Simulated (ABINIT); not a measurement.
V: hubbard response calculation (part 3 of 3)

Continued. System: V (1 atom in the cell). Method: Kohn-Sham DFT of a periodic cell, LDA, DFT+U, JTH PAW LDA v2.0, spin-polarised (ABINIT 10.8.3); cutoff 353.75 eV, 6×6×6 k-mesh, cold smearing of 0.136 eV, collinear spins. The structure derives from an entry of the Crystallography Open Database.

Geometry of the input (Å; fractional positions):
```
-1.5144  1.5144  1.5144
1.5144  -1.5144  1.5144
1.5144  1.5144  -1.5144
V  0.0000  0.0000  0.0000
```

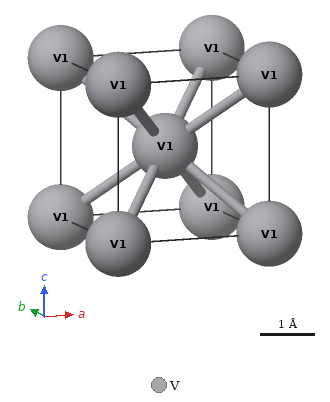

**Figure 1.** The structure (ball-and-stick view of the cell 2 times as large as that of the calculation, set on its symmetry axes, seen slightly off an axis; atoms are numbered from 1 in the order of the input).

## Output, continued
```
 cartesian forces (eV/Angstrom) at end:
    1      0.00000000000000     0.00000000000000     0.00000000000000
 frms,max,avg= 0.0000000E+00 0.0000000E+00   2.591E-08 -3.876E-08  3.957E-08 e/A
 length scales=  4.956621499200  4.956621499200  4.956621499200 bohr
              =  2.622931138669  2.622931138669  2.622931138669 angstroms
 Fermi (or HOMO) energy (hartree) =   0.35876   Average Vxc (hartree)=  -0.45190
 Magnetization (Bohr magneton)=  6.01461018E-01
 Total spin up =  6.80073051E+00   Total spin down =  6.19926949E+00
 Eigenvalues (hartree) for nkpt= 112  k points, SPIN UP:
 kpt#   1, nband= 11, wtk=  0.00463, kpt=  0.0000  0.0000  0.0000 (reduced coord)
  -1.97221   -1.00408   -1.00408   -1.00408    0.11180    0.36488    0.36488    0.36488
   0.43738    0.43738    1.09961
      occupation numbers for kpt#   1
   1.00000    1.00000    1.00000    1.00000    1.00000    0.00000    0.00000    0.00000
   0.00000    0.00000    0.00000
 prteigrs : prtvol=0 or 1, do not print more k-points.

 Eigenvalues (hartree) for nkpt= 112  k points, SPIN DOWN:
 kpt#   1, nband= 11, wtk=  0.00463, kpt=  0.0000  0.0000  0.0000 (reduced coord)
  -1.95754   -0.98952   -0.98952   -0.98952    0.12606    0.38122    0.38122    0.38122
   0.44930    0.44930    1.11361
      occupation numbers for kpt#   1
   1.00000    1.00000    1.00000    1.00000    1.00000    0.00000    0.00000    0.00000
   0.00000    0.00000    0.00000
 prteigrs : prtvol=0 or 1, do not print more k-points.

--- !EnergyTerms
iteration_state     : {dtset: 2, }
comment             : Components of total free energy in Hartree
kinetic             :  9.88920079107270E+00
hartree             :  1.39163273975043E+01
xc                  : -3.80549443105278E+00
Ewald energy        : -5.37293392734223E+01
psp_core            :  3.00988787835145E+00
local_psp           : -4.39424658056548E+01
PAW spherical_terms :  2.49909068392755E+00
internal            : -7.21627927592738E+01
'-kT*entropy'       :  1.75178964519723E-04
total_energy        : -7.21626175803093E+01
total_energy_eV     : -1.96364485949881E+03
...

--- !EnergyTermsDC
iteration_state     : {dtset: 2, }
comment             : '"Double-counting" decomposition of free energy'
band_energy         : -8.47277042787314E+00
Ewald energy        : -5.37293392734223E+01
psp_core            :  3.00988787835145E+00
xc_dc               : -1.29207683083135E+01
PAW spherical_terms : -3.94771338322464E-02
internal            : -7.21524672650897E+01
'-kT*entropy'       :  1.75178964519723E-04
total_energy_dc     : -7.21522920861251E+01
total_energy_dc_eV  : -1.96336388848839E+03
...

--- !EnergyTermsWithPAWCore
iteration_state     : {dtset: 2, }
comment             : 'Components of total free energy, including PAW core contributions'
Total energy        : -9.47402298381243E+02
Total energy DC     : -9.47391972887059E+02
Total energy (eV)   : -2.57801298715821E+04
Total energy DC (eV): -2.57798489005717E+04
...

 Cartesian components of stress tensor (hartree/bohr^3)
  sigma(1 1)=  5.17055255E-04  sigma(3 2)= -2.30097220E-10
  sigma(2 2)=  5.17055212E-04  sigma(3 1)=  1.42191159E-11
  sigma(3 3)=  5.17055223E-04  sigma(2 1)= -3.50715277E-11

-Cartesian components of stress tensor (GPa)         [Pressure= -1.5212E+01 GPa]
- sigma(1 1)=  1.52122908E+01  sigma(3 2)= -6.76969393E-06
- sigma(2 2)=  1.52122895E+01  sigma(3 1)=  4.18340834E-07
- sigma(3 3)=  1.52122899E+01  sigma(2 1)= -1.03183997E-06

== END DATASET(S) ==============================================================
================================================================================

 -outvars: echo values of variables after computation  --------
            acell      4.9566214992E+00  4.9566214992E+00  4.9566214992E+00 Bohr
           etotal1    -7.2173003806E+01
           etotal2    -7.2152292086E+01
            fcart1     0.0000000000E+00  0.0000000000E+00  0.0000000000E+00
            fcart2     0.0000000000E+00  0.0000000000E+00  0.0000000000E+00
            rprim     -5.7735026920E-01  5.7735026920E-01  5.7735026920E-01
                       5.7735026920E-01 -5.7735026920E-01  5.7735026920E-01
                       5.7735026920E-01  5.7735026920E-01 -5.7735026920E-01
           strten1     5.7316471527E-04  5.7316469984E-04  5.7316467523E-04
                       9.1072558295E-11 -1.0616076280E-11  1.2732722995E-11
           strten2     5.1705525484E-04  5.1705521185E-04  5.1705522302E-04
                      -2.3009721977E-10  1.4219115936E-11 -3.5071527678E-11
 Calculation completed.
```

## File lruj.log
```
.Version 10.8.3 of LRUJ
--------------------------------------------------------|---------------------------------------
 Linear:        -0.1752288    -0.1036937     3.9369651  |    0.0001254    0.0000208    0.0045174
*************************************************************************************************
*************************************************************************************************
```

## Results in brief

```tsv
quantity	value
outcome	converged
space group (tolerance 0.01 Å)	Im-3m (229)
electrons treated	13
free energy	−1963.6452 eV
Fermi energy of the self-consistent step	9.717 eV
gap on the k-point mesh	none (metallic)
net moment of the cell	0.60 μB
pressure	−16.04 GPa
largest force (length of the vector)	under 0.001 eV/Å
hardware	1 thread of Arm Neoverse V1, 24 GiB of memory available, shared host
wall time	38 s
peak memory	0.08 GiB
```

## Remarks

Points of doubt noted for this run: cell small for linear response. The k-point mesh may be coarse for a cell of this size, so the results may not be converged.
